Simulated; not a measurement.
System: interstitial (added B) in BN.

Structure:
```yaml
crystal:
  lattice:
    - [1.25310, 0.72350, 3.29490]
    - [-1.25310, 0.72350, 3.29490]
    - [0.00000, -1.44690, 3.29490]
  atoms:
    - { symbol: B, position: [0.99970, 0.99970, 0.99970] }
    - { symbol: N, position: [0.33270, 0.33270, 0.33270] }
```

Method: charge states of a point defect in a periodic supercell, each relaxed, energies over the elements' standard states with the Fermi level at the host's valence band top, point-charge and potential alignment terms added, no band filling term, levels over that top; plane waves with PAW datasets; energies extrapolated to zero smearing. Level: PBE with D3(BJ), allowed.

host atoms in supercell 32; wave cutoff 420 eV; k mesh 2×2×2; occupations Gaussian; smearing width 0.01 eV; k shift (0.5, 0.5, 0.5) (mesh steps); start displacement 0.06 Å; defect kind interstitial; added element B; defect place (0.4375, 0.5, 0.625) (fraction of the host cell vector); host gap 4.161 eV; static dielectric xx yy zz (6.6, 6.6, 3.09).

Describe the result: the formation energy of each charge state against the Fermi level.

The stable charge changes at 0.53 eV (+2/+1) and 2.10 eV (+1/0) above the valence band top. Of the charges run, the lowest is +2 at the valence band top, +1 at mid-gap and 0 at the conduction band bottom, 4.16 eV higher. With the Fermi level at mid-gap the formation energy is 6.2 eV against the elements' standard states.

```tsv
charge	formation energy with the Fermi level at the valence band top (eV)
+3	4.28
+2	3.58
+1	4.11
0	6.21
```

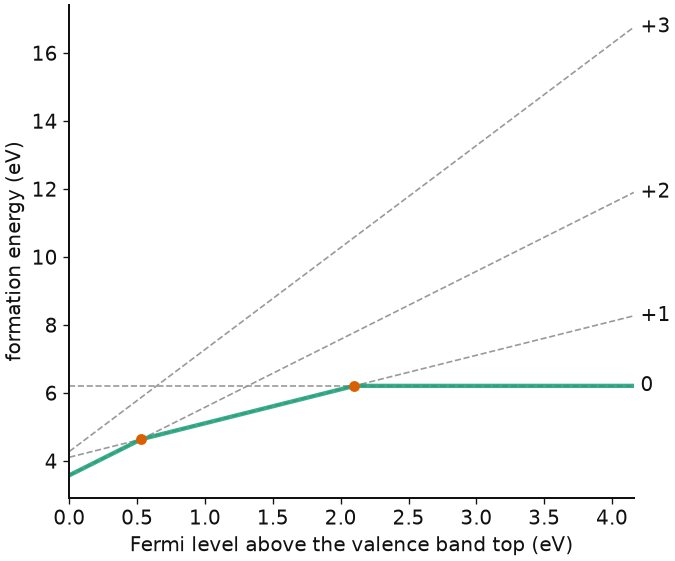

The thick line follows the lowest charge state; the axis spans the host's computed gap.

Limits of the calculation: charged cell in a neutralising background; coarse k mesh; potential alignment in doubt; random start near the defect, other minima possible; small supercell.

Wall time of the runs: PBE+D3(BJ) single point (32 atoms), 1.3 s on 4 threads of Intel Xeon Platinum 8259CL (Skylake/Cascade Lake); PBE+D3(BJ) relaxation (4 runs, 33 atoms), 21 s to 1.9 min each on 4 threads of Intel Xeon 6975P-C (Granite Rapids). Launch command: `dft run input.yaml --threads 4 --pin off --max-ram 10240MiB --backend cpu --events-out ev --progress --plain --runs-dir out`. Each time covers all that its run computed. The machines were shared, and the program was a development build.
